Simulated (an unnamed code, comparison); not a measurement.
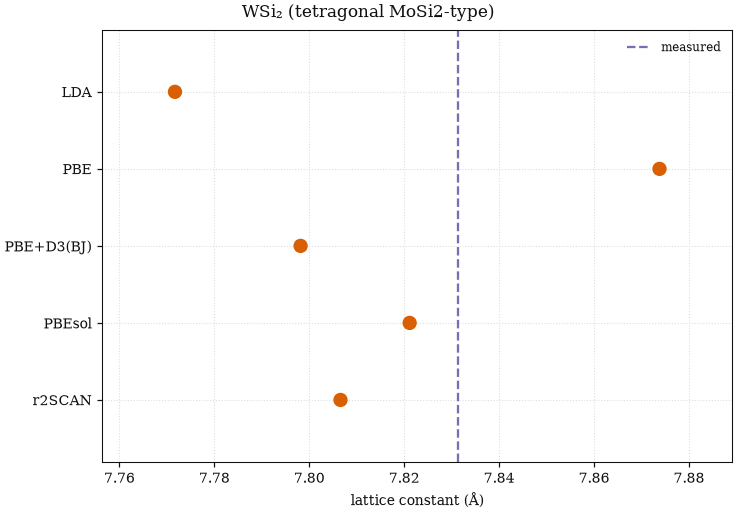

Calculation (unnamed code): density functional and related methods for the ideal system with static nuclei, beside a published experiment.

Figure. Lattice constant c (I4/mmm, standard setting) by several levels of theory beside the measured value for WSi₂ (tetragonal MoSi2-type), space group I4/mmm (No. 139).

The measurement: powder X-ray diffraction; Czochralski-grown material.

Settings: LDA: 420 eV, k mesh 18×18×18, own relaxed cell; PBE: 420 eV, k mesh 18×18×18, own relaxed cell; PBE+D3(BJ): 420 eV, k mesh 18×18×18, own relaxed cell; PBEsol: 420 eV, k mesh 18×18×18, own relaxed cell; r2SCAN: 500 eV, k mesh 18×18×18, own relaxed cell.

The measured value is 7.83128 Å. Nearest: PBEsol. From nearest to farthest: PBEsol 7.821 (−0.1 %); r2SCAN 7.807 (−0.3 %); PBE+D3(BJ) 7.798 (−0.4 %); PBE 7.874 (+0.5 %); LDA 7.772 (−0.8 %) (values in Å). The measurement lies within the span of the levels: LDA falls short and PBE overshoots, the usual pattern of over- and underbinding.

Caveats: about the measurement and the calculation: same quantity of the same phase; measured presumably at room temperature, computed with static nuclei; runs made as convergence tests (coarser mesh, lower cutoff, thinner slab) are left out here.

Notes kept with the whole set of runs made for this paper; some concern runs or levels that aren't shown here:
- Warning in the output of PBE, cutoff lowered to 240 eV probe on 8×8×8, PBE, cutoff lowered to 240 eV relax on 18×18×18, PBE, cutoff lowered to 240 eV tightm on 18×18×18: Warning: basis.ecutwfc = 240 eV is below the records' recommended 420 eV, and the density's cutoff is lower with it unless basis.ecutrho_ratio is high enough to keep the records' density cutoff: compare with a run at a higher cutoff
- Cells, moduli and phonons were computed without spin-orbit coupling.
- The levels marked 'coarse k mesh' or 'cutoff lowered' are unconverged on purpose, to show what the saving costs.
- The runs used are flagged as follows: the cutoff lies below the one recommended for the datasets (PBE, cutoff lowered to 240 eV probe on 8×8×8, PBE, cutoff lowered to 240 eV relax on 18×18×18, PBE, cutoff lowered to 240 eV tightm on 18×18×18).
- The levels differ in their occupations: smearing of 0.15 eV for PBE, coarse k mesh, PBE, cutoff lowered to 240 eV, PBE, PBEsol, r2SCAN; smearing of 0.1 eV for LDA, PBE+D3(BJ).

Run times: 15 of the runs behind this (unnamed code; inputs of 3 atoms) took 1.2 s to 3.8 min of wall time each (median 92 s), on 1 to 2 threads of various Arm Neoverse and Intel Xeon processors. Of these: PBE single point (2 runs), 1.2 to 2.1 s each on one thread; PBEsol single point, 2.9 s on one thread; PBEsol cell relaxation (2 runs), 84 to 92 s each on one thread; r2SCAN cell relaxation (2 runs), 92 to 93 s each on 2 threads; LDA cell relaxation, 1.7 min on one thread; PBE+D3(BJ) cell relaxation, 1.7 min on one thread. Launch command of the longest: `dft run input.yaml --threads 1 --pin off --max-ram 2560MiB --backend cpu --events-out ev --progress --plain --runs-dir out`. Each time covers all that its run computed. The hosts were shared, and the unnamed code was a development build.
